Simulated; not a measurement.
## What a change does: geometry relaxation on Ti

System: Ti (P6₃/mmc, 2 atoms in the cell).
Method of the first run: Kohn-Sham DFT of a periodic cell, RPBE with D4, built-in PAW, no spin polarisation.

The structure derives from an entry of the Crystallography Open Database. Text and figures count atoms from 1; the logs count them from 0 in places.

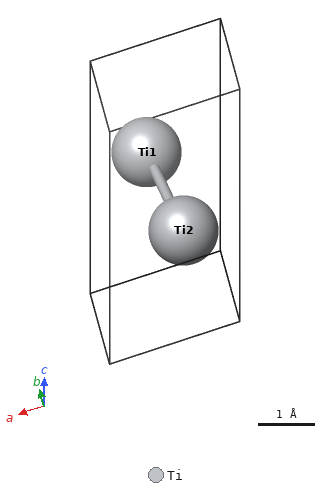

The starting structure (ball-and-stick view of the cell of the calculation, seen at an oblique angle; atoms are numbered from 1 in the order of the input). Near neighbours in the crystal (not all of them lie inside the picture): Ti has 12 Ti at 2.89 to 2.95 Å.

## Input, the first run
```yaml
crystal:
  lattice:
    - [2.95, 0.0, 0.0]
    - [-1.475, 2.5547749412, 0.0]
    - [0.0, 0.0, 4.68]
  atoms:
    - { symbol: Ti, position: [0.6666666667, 0.3333333333, 0.75] }
    - { symbol: Ti, position: [0.3333333333, 0.6666666667, 0.25] }
hamiltonian:
  xc: rpbe
  pseudopotentials: { kind: paw }
  dispersion: d4
kpoints:
  mp_grid: { grid: [10, 10, 6] }
scf:
  occupations: { method: fermi_dirac, width: 0.05 }
output:
  forces: true
  stress: true
  write_density: true
  write_potential: true
  elf: true
  volumetric_format: npy
relax:
  f_tol: 0.01
  max_steps: 40
  cell: { stress_tol: 0.05 }
```

Command:
```bash
dft run input.yaml --threads 2 --pin off --max-ram 5632MiB --backend cpu --events-out ev --progress --plain --runs-dir out
```

Hardware: 2 threads of Intel Xeon @ 2.50GHz (Skylake/Cascade Lake), 189 GiB of memory available, shared host.

## Output, shortened to warnings, some set-up lines, iterations and results (the first run)
```
Basis set: ecut = 420 eV, 687 PW (Γ), exchange–correlation on 40×40×64 points (8 copies of the dense FFT grid, shifted against one another)
Symmetry: 24 space group operations
k-points: 56 of 600
Initial density: superposition of atomic densities (neutral atoms: chi_scale 0, normalization atom), corrected by the library's trained network
[...]
SCF iter   1: F=—  HF=-5008.798590 eV  |F-HF|=—  |Δ(HF+E_count)|=         —  Δρ=5.26e-3  dr2=4.88e-3  ethr=1.77e-3  ⟨swp⟩=4.0  Hψ=3684  notcnv=0
SCF iter   2: F=—  HF=-5008.798560 eV  |F-HF|=—  |Δ(HF+E_count)|=   3.00e-5  Δρ=2.84e-3  dr2=1.59e-3  ethr=2.03e-5  ⟨swp⟩=1.0  Hψ=1344  notcnv=0
SCF iter   3: F=—  HF=-5008.799091 eV  |F-HF|=—  |Δ(HF+E_count)|=   5.31e-4  Δρ=3.75e-4  dr2=2.52e-5  ethr=6.64e-6  ⟨swp⟩=2.5  Hψ=1327  notcnv=0
SCF iter   4: F=—  HF=-5008.799130 eV  |F-HF|=—  |Δ(HF+E_count)|=   3.86e-5  Δρ=1.21e-4  dr2=4.79e-6  ethr=1.05e-7  ⟨swp⟩=2.2  Hψ=1512  notcnv=0
SCF iter   5: F=-5008.799128 eV  HF=-5008.799128 eV  |F-HF|=1.27e-9  |Δ(HF+E_count)|=   1.45e-6  Δρ=1.32e-5  dr2=3.82e-8  ethr=2.00e-8  ⟨swp⟩=2.8  Hψ=1659  notcnv=0
[... 30 lines ...]
SCF iter   4: F=—  HF=-5008.801587 eV  |F-HF|=—  |Δ(HF+E_count)|=  7.00e-11  Δρ=6.76e-7  dr2=6.75e-11  ethr=4.88e-12  ⟨swp⟩=3.0  Hψ=1694  notcnv=0
SCF iter   5: F=-5008.801587 eV  HF=-5008.801587 eV  |F-HF|=9.09e-13  |Δ(HF+E_count)|=  6.28e-11  Δρ=1.63e-7  dr2=3.65e-12  ethr=1.00e-12  ⟨swp⟩=1.0  Hψ=906  notcnv=0
SCF iter   6: F=-5008.801587 eV  HF=-5008.801587 eV  |F-HF|=0.00e0  |Δ(HF+E_count)|=  9.09e-13  Δρ=4.04e-8  dr2=2.31e-13  ethr=1.00e-12  ⟨swp⟩=3.0  Hψ=3334  notcnv=0
SCF 5 converged in 6 iterations: F = -5008.801587 eV  dr2 = 2.31e-13
relax step   5: F+E_penalty+E_count = -5008.80158724 eV  Δ(F+E_penalty+E_count) = +9.673e-5 eV  max|allowed force component| = 7.587e-16 eV/Å  Δτ_max = 0.0000 Å  P = +0.013 …
basis re-selected at this cell: Δ(F+E_penalty+E_count) = +9.673e-5 eV, ΔP = +0.006 GPa vs the last step (what re-selecting the basis moved, of the pressure what is left beyond the Pulay correction that the steps carried, after the strain that the cell walked since its last selection, with what the …
SCF converged after 6 iterations
Free energy (F): -5008.801587 eV
Harris-Foulkes:  -5008.801587 eV  (|F-HF|=0.00e0)
Internal energy: -5008.782568 eV  (E = F + TS)
E sigma→0 (E₀):  -5008.792077 eV
Entropy (-TS):   -0.019020 eV (-9.510 meV/atom)
Fermi energy:    13.472184 eV
--- Per-component energies (eV) ---
  E_band       = -314.110238
  E_kinetic    = 544.856229
  E_local      = -1624.466906  (includes V_loc(G=0)·N_el)
  E_nonlocal   = 13.922464
  E_hartree    = 668.132522
  E_xc         = -195.409858
  E_vxc        = -243.936449  (∫ρ·V_xc dr)
  E_paw        = -2103.518454  (= ΣΔE_a)
  E_vpaw       = -340.750879  (= ΣTr[D̂ρ^β])
  E_aug_tail   = 0.000243  (compensation charges beyond the density's cutoff)
  E_ewald      = -2311.467980
  E_disp       = -0.726289  (pairwise vdW)
  E_core_change = -0.104540  (= ΣΔE_core)
  E_smearing   = -0.019020  (= −TS)
  E_closure    = 0.000000  (closes the sum)
  Σ components = -5008.801587   (vs F -5008.801587, Δ=0.00e0)
--- Forces (eV/Å), atoms counted from 1 ---
  atom   1  Ti    -0.00000000    -0.00000000     0.00000000
  atom   2  Ti     0.00000000     0.00000000    -0.00000000
  max |Σ_I F_I| component: 3.70e-17 eV/Å
--- Stress (GPa, compression-positive) ---
        0.030578      -0.000000       0.000000
       -0.000000       0.030578      -0.000000
        0.000000       0.000000      -0.023504
  P = ⅓ Tr σ = 0.0126 GPa (0.126 kbar)
--- Relaxed structure (4 steps of the walk, 3 accepted, 1 SCFs on fresh bases) ---
  F+E_penalty+E_count = -5008.80158724 eV   max|allowed force component| = 7.587e-16 eV/Å   (the final SCF, on the basis selected at the relaxed cell)
  cell:  # Å, volume = 34.7683 Å³
    - [2.938416812328636, 0.0, 1.4436915570569653e-35]
    - [-1.469208406164318, 2.54474360638389, -4.9157130654495575e-19]
    - [2.2903310125352943e-35, -9.004917331645538e-19, 4.649710589327964]
  atoms:
    - { symbol: Ti, position: [0.6666666666666666, 0.3333333333333333, 0.7499999999999999] }
    - { symbol: Ti, position: [0.3333333333333333, 0.6666666666666666, 0.25] }
```

The input of the second run differs as follows (lines with − go, lines with + come):
```diff
-  dispersion: d4
-  occupations: { method: fermi_dirac, width: 0.05 }
+  occupations: { method: methfessel_paxton, width: 0.2 }
```

Predict how the results change.

The total energies belong to different models, so their difference says nothing on which is more stable or more accurate. The volume per atom goes from 17.38 to 17.90 Å³. The SCF takes 22 iterations over all geometry steps against 30.

## Output, shortened to warnings, some set-up lines, iterations and results (the second run)
```
Basis set: ecut = 420 eV, 687 PW (Γ), exchange–correlation on 40×40×64 points (8 copies of the dense FFT grid, shifted against one another)
Symmetry: 24 space group operations
k-points: 56 of 600
Initial density: superposition of atomic densities (neutral atoms: chi_scale 0, normalization atom), corrected by the library's trained network
[...]
SCF iter   1: F=—  HF=-5008.073105 eV  |F-HF|=—  |Δ(HF+E_count)|=         —  Δρ=5.56e-3  dr2=5.47e-3  ethr=1.77e-3  ⟨swp⟩=3.2  Hψ=3190  notcnv=0
SCF iter   2: F=—  HF=-5008.072969 eV  |F-HF|=—  |Δ(HF+E_count)|=   1.36e-4  S|Δr|=    0.00e0  Δρ=2.96e-3  dr2=1.73e-3  ethr=2.28e-5  ⟨swp⟩=1.0  Hψ=1344  notcnv=0
SCF iter   3: F=—  HF=-5008.073472 eV  |F-HF|=—  |Δ(HF+E_count)|=   5.03e-4  S|Δr|=    0.00e0  Δρ=3.90e-4  dr2=2.63e-5  ethr=7.20e-6  ⟨swp⟩=2.5  Hψ=1357  notcnv=0
SCF iter   4: F=—  HF=-5008.073514 eV  |F-HF|=—  |Δ(HF+E_count)|=   4.18e-5  S|Δr|=    0.00e0  Δρ=1.24e-4  dr2=4.94e-6  ethr=1.10e-7  ⟨swp⟩=2.2  Hψ=1499  notcnv=0
SCF iter   5: F=-5008.073512 eV  HF=-5008.073512 eV  |F-HF|=1.70e-9  |Δ(HF+E_count)|=   1.53e-6  S|Δr|=    0.00e0  Δρ=1.33e-5  dr2=3.98e-8  ethr=4.17e-10  ⟨swp⟩=4.7  Hψ=5199  …
[... 22 lines ...]
SCF iter   3: F=—  HF=-5008.076198 eV  |F-HF|=—  |Δ(HF+E_count)|=   1.01e-5  S|Δr|=    0.00e0  Δρ=2.06e-6  dr2=7.31e-10  ethr=3.18e-10  ⟨swp⟩=2.0  Hψ=1053  notcnv=0
SCF iter   4: F=—  HF=-5008.076198 eV  |F-HF|=—  |Δ(HF+E_count)|=   1.29e-9  S|Δr|=    0.00e0  Δρ=5.13e-7  dr2=4.34e-11  ethr=3.04e-12  ⟨swp⟩=2.0  Hψ=1454  notcnv=0
SCF iter   5: F=-5008.076198 eV  HF=-5008.076198 eV  |F-HF|=3.64e-12  |Δ(HF+E_count)|=  2.55e-11  S|Δr|=    0.00e0  Δρ=1.31e-7  dr2=5.28e-12  ethr=1.00e-12  ⟨swp⟩=4.8  …
SCF 5 converged in 5 iterations: F = -5008.076198 eV  dr2 = 5.28e-12
relax step   5: F+E_penalty+E_count = -5008.07619763 eV  Δ(F+E_penalty+E_count) = -8.008e-5 eV  max|allowed force component| = 7.401e-16 eV/Å  Δτ_max = 0.0000 Å  P = -0.009 …
basis re-selected at this cell: Δ(F+E_penalty+E_count) = -8.008e-5 eV, ΔP = -0.005 GPa vs the last step (what re-selecting the basis moved, of the pressure what is left beyond the Pulay correction that the steps carried, after the strain that the cell walked since its last selection, with what the …
SCF converged after 5 iterations
Stability not checked: this state was not tested for a lower state beside it, because cold or Methfessel-Paxton smearing, or corrected tetrahedra, fill the levels in a way that the test cannot read (fill_not_monotonic; see scf.lower_state_search)
Free energy (F): -5008.076198 eV
Harris-Foulkes:  -5008.076198 eV  (|F-HF|=3.64e-12)
Internal energy: -5008.079546 eV  (E = F + TS)
E sigma→0 (E₀):  -5008.077035 eV
Entropy (-TS):   0.003348 eV (1.674 meV/atom)
Fermi energy:    13.033230 eV
Step filling:    the computed levels leave a gap of 0.0046 eV = 0.0 smearing widths at the electron count; against every level under it full and every level over it empty, smearing changes F+E_penalty+E_count by -0.590 meV and its σ→0 estimate by -1.427 meV
--- Per-component energies (eV) ---
  E_band       = -325.736122
  E_kinetic    = 543.311129
  E_local      = -1656.318858  (includes V_loc(G=0)·N_el)
  E_nonlocal   = 13.821745
  E_hartree    = 678.545319
  E_xc         = -194.921698
  E_vxc        = -243.257533  (∫ρ·V_xc dr)
  E_paw        = -2103.297277  (= ΣΔE_a)
  E_vpaw       = -340.383596  (= ΣTr[D̂ρ^β])
  E_aug_tail   = 0.000253  (compensation charges beyond the density's cutoff)
  E_ewald      = -2289.115620
  E_core_change = -0.104540  (= ΣΔE_core)
  E_smearing   = 0.003348  (= −TS)
  E_closure    = 0.000000  (closes the sum)
  Σ components = -5008.076198   (vs F -5008.076198, Δ=0.00e0)
--- Forces (eV/Å), atoms counted from 1 ---
  atom   1  Ti    -0.00000000    -0.00000000     0.00000000
  atom   2  Ti     0.00000000     0.00000000    -0.00000000
  max |Σ_I F_I| component: 3.70e-17 eV/Å
--- Stress (GPa, compression-positive) ---
       -0.001618       0.000000       0.000000
        0.000000      -0.001618       0.000000
        0.000000       0.000000      -0.024912
  P = ⅓ Tr σ = -0.0094 GPa (-0.094 kbar)
--- Relaxed structure (4 steps of the walk, 3 accepted, 1 SCFs on fresh bases) ---
[...]
```

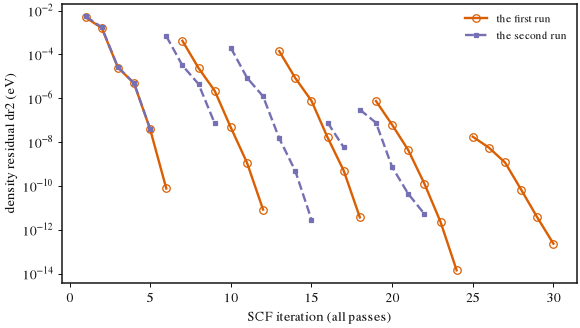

Convergence of the two runs: density residual dr2 against the SCF iteration. A break in a curve parts two SCF passes. The first run takes 30 iterations in all, and the second run takes 22.

## The two runs side by side

| quantity | the first run | the second run |
| --- | --- | --- |
| outcome | converged | converged |
| free energy per atom (eV) | −2504.4008 | −2504.0381 |
| energy per atom, smearing taken to zero (eV) | −2504.3960 | −2504.0385 |
| gap on the mesh (eV) | 0.00 | 0.00 |
| pressure (GPa) | 0.01 | −0.01 |
| volume per atom (Å³) | 17.38 | 17.90 |
| largest force (eV/Å) | 0.000 | 0.000 |
| SCF iterations | 30 | 22 |
| irreducible k-points | 56 | 56 |
| wall time (shared host) | 19 s | 14 s |

For both runs: Points of doubt noted for this run: forces on files of another functional.
